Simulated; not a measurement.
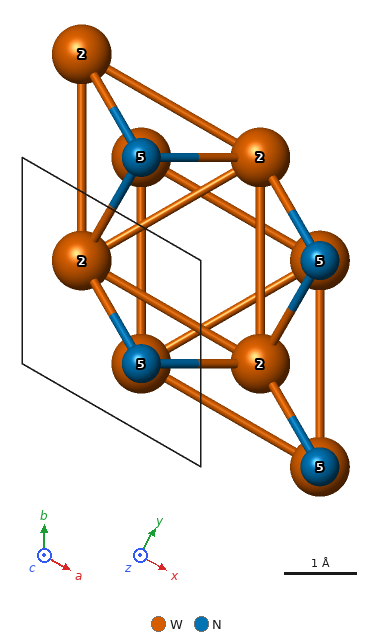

Solid W2N3 (P6_3/mmc): the cell is strained along x alone, with the atoms kept at their fractional coordinates. x, y and z are the Cartesian axes of the input. The picture shows the reference cell. Style: ball-and-stick. Shown: the cell of the calculation, repeated 2 × 2 × 1 with one cell outlined, along the c axis.

Level of theory: DFT PBE+D3(BJ), scalar-relativistic, plane waves, PAW. Set-up: plane-wave cutoff 420 eV; k-point mesh 18 × 18 × 4; occupations gaussian; smearing width 0.15 eV; no spin polarisation. Energies (free energies at the smearing named) are counted from the relaxed crystal.

Input file:
```yaml
crystal:
  lattice:
    - [2.8946962204, 0.0, 0.0]
    - [-1.4473481102, 2.5068804631, 0.0]
    - [0.0, 0.0, 15.3045661631]
  atoms:
    - { symbol: W, position: [0.6666666667, 0.3333333333, 0.1546446991] }
    - { symbol: W, position: [0.3333333333, 0.6666666667, 0.8453553009] }
    - { symbol: W, position: [0.3333333333, 0.6666666667, 0.6546446991] }
    - { symbol: W, position: [0.6666666667, 0.3333333333, 0.3453553009] }
    - { symbol: "N", position: [0.6666666667, 0.3333333333, 0.9182231565] }
    - { symbol: "N", position: [0.3333333333, 0.6666666667, 0.0817768435] }
    - { symbol: "N", position: [0.3333333333, 0.6666666667, 0.4182231565] }
    - { symbol: "N", position: [0.6666666667, 0.3333333333, 0.5817768435] }
    - { symbol: "N", position: [0.6666666667, 0.3333333333, 0.75] }
    - { symbol: "N", position: [0.3333333333, 0.6666666667, 0.25] }
basis:
  ecutwfc: 420
kpoints:
  mp_grid: { grid: [18, 18, 4] }
hamiltonian:
  xc: pbe
  dispersion: d3bj
scf:
  occupations: { method: gaussian, width: 0.15 }
output:
  forces: true
  stress: true
  eigenvalues: true
```

Run as
```bash
dft run input.yaml --threads 2 --pin off --max-ram 5120MiB --backend cpu --events-out ev --progress --plain --runs-dir out
```

Q: What energies does the calculation give (the strain: −0.1500, −0.0750, 0.0000, 0.0375, 0.1125)?

A:
```tsv
strain	energy change (meV/atom)
−0.1500	749
−0.0750	153
0.0000	0
0.0375	28
0.1125	207
```

Of the computed points the lowest is at the strain 0.00, 0 meV/atom. At the ends of the scan the energy is 749 meV/atom (−0.15) and 207 meV/atom (0.1125). The distortion takes the space group from P6_3/mmc to Cmcm. At the strain −0.15 the cell of the drawing goes a 2.895 → 2.460 Å, b 2.895 → 2.792 Å, γ 120.0° → 116.1°.

As a plot:

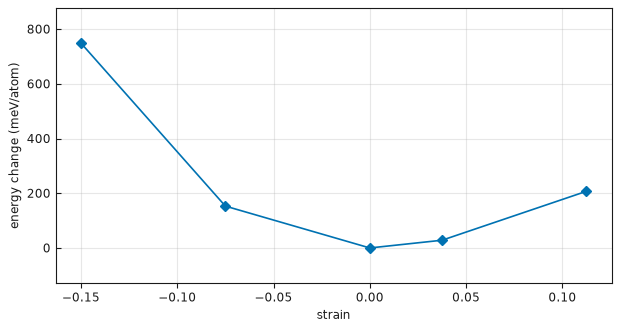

Time and hardware: 5 of the runs behind this (PBE+D3(BJ) single point; inputs of 10 atoms) needed 40 to 67 s of wall time each (median 49 s), on 2 threads of Arm Neoverse V1 or Intel Xeon at 2.5 GHz (Skylake/Cascade Lake). The hosts were shared with other jobs. The program was a development build.
